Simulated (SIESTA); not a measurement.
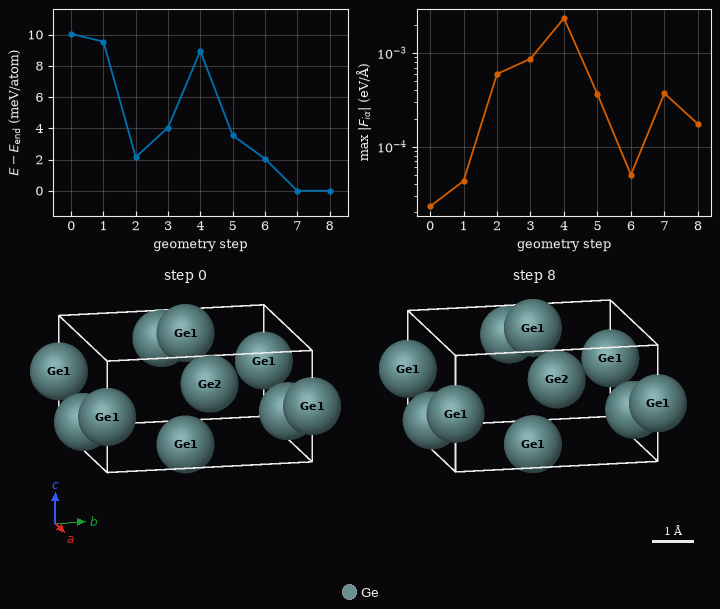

First and last geometry of a relaxation of crystalline Ge (set up in I4_1/amd), with the history of the run. Style: spheres-only. Shown: the conventional cell (2 times the calculation's cell), slightly off an axis. Lengths and directions refer to the drawn axes.

The run lets cell and atoms move.

Theory: Kohn-Sham DFT of a periodic cell, PBEsol, PseudoDojo 0.4 standard, converted to PSML (SIESTA).

Input
```
SystemName                      Ge
SystemLabel                     Ge
NumberOfSpecies                 1
NumberOfAtoms                   2
%block ChemicalSpeciesLabel
  1  32 Ge
%endblock ChemicalSpeciesLabel

LatticeConstant                 1.0 Ang
%block LatticeVectors
    -2.5744897190     2.5744897190     1.3974126432
     2.5744897190    -2.5744897190     1.3974126432
     2.5744897190     2.5744897190    -1.3974126432
%endblock LatticeVectors
AtomicCoordinatesFormat         Fractional
%block AtomicCoordinatesAndAtomicSpecies
     0.5000000000     0.5000000000     0.0000000000  1  Ge
     0.2500000000     0.7500000000     0.5000000000  1  Ge
%endblock AtomicCoordinatesAndAtomicSpecies

%block kgrid.MonkhorstPack
    8   0   0  0.0
    0   8   0  0.0
    0   0   8  0.0
%endblock kgrid.MonkhorstPack
XC.Functional                   GGA
XC.Authors                      PBEsol
PAO.BasisSize                   DZP
PAO.EnergyShift                 0.003 Ry
Mesh.Cutoff                     1200 Ry
OccupationFunction              FD
ElectronicTemperature           0.05 eV
MaxSCFIterations                120
SCF.MustConverge                false
SCF.Mixer.Method                Pulay
SCF.Mixer.Weight                0.25
SCF.Mixer.History               8
SCF.DM.Tolerance                5.0e-05
SCF.H.Tolerance                 1.0e-03 eV
WriteForces                     true
Charge.Mulliken                 end
MD.TypeOfRun                    Broyden
MD.Steps                        40
MD.MaxForceTol                  0.01 eV/Ang
MD.MaxDispl                     0.1 Ang
WriteCoorStep                   true
AtomCoorFormatOut               Fractional
MD.VariableCell                 true
MD.MaxStressTol                 0.05 GPa
%block PAO.Basis
  Ge 4
  n=4 0 2
    5.960 0.000
  n=4 1 2
    8.130 0.000
  n=3 2 2
    3.189 0.000
  n=4 2 1
    8.130
%endblock PAO.Basis
```

Launched with:
```bash
siesta < Ge.fdf > Ge.out 2>&1
```

### What do the curves and the structures tell?

The run was cut off at its time limit before it had confirmed the relaxation, so the last structure need not be the relaxed one. No atom moves by more than 0.005 Å relative to the cell. Cell: a = b 5.149 → 5.084 Å (−1.3 %), c 2.795 → 2.919 Å (+4.5 %). Volume +1.8 %. Near-neighbour distances that change, for instance: Ge1–Ge1 2.795 → 2.919 Å, Ge1–Ge2 2.668 → 2.645 Å. The space group stays I4_1/amd (No. 141). After 8 geometry steps the energy has fallen by 10.1 meV per atom. Pressure: 1.15 GPa at the start and −0.02 GPa at the end. Cost: 28 min on 1 thread of Arm Neoverse V1, with other jobs on the host, peak memory 1.1 GiB.

| step | E − E(0), meV/atom | largest force component, eV/Å | pressure, GPa | volume, Å³/atom |
| --- | --- | --- | --- | --- |
| 0 | 0.00 | 0.0000 | 1.15 | 18.524 |
| 1 | -0.50 | 0.0000 | 1.10 | 18.536 |
| 2 | -7.90 | 0.0006 | -0.21 | 18.907 |
| 3 | -6.00 | 0.0009 | 0.26 | 18.759 |
| 4 | -1.10 | 0.0024 | 0.76 | 18.632 |
| 5 | -6.50 | 0.0004 | 0.35 | 18.741 |
| 6 | -8.00 | 0.0001 | 0.18 | 18.792 |
| 7 | -10.05 | 0.0004 | -0.03 | 18.871 |
| 8 | -10.05 | 0.0002 | -0.02 | 18.866 |
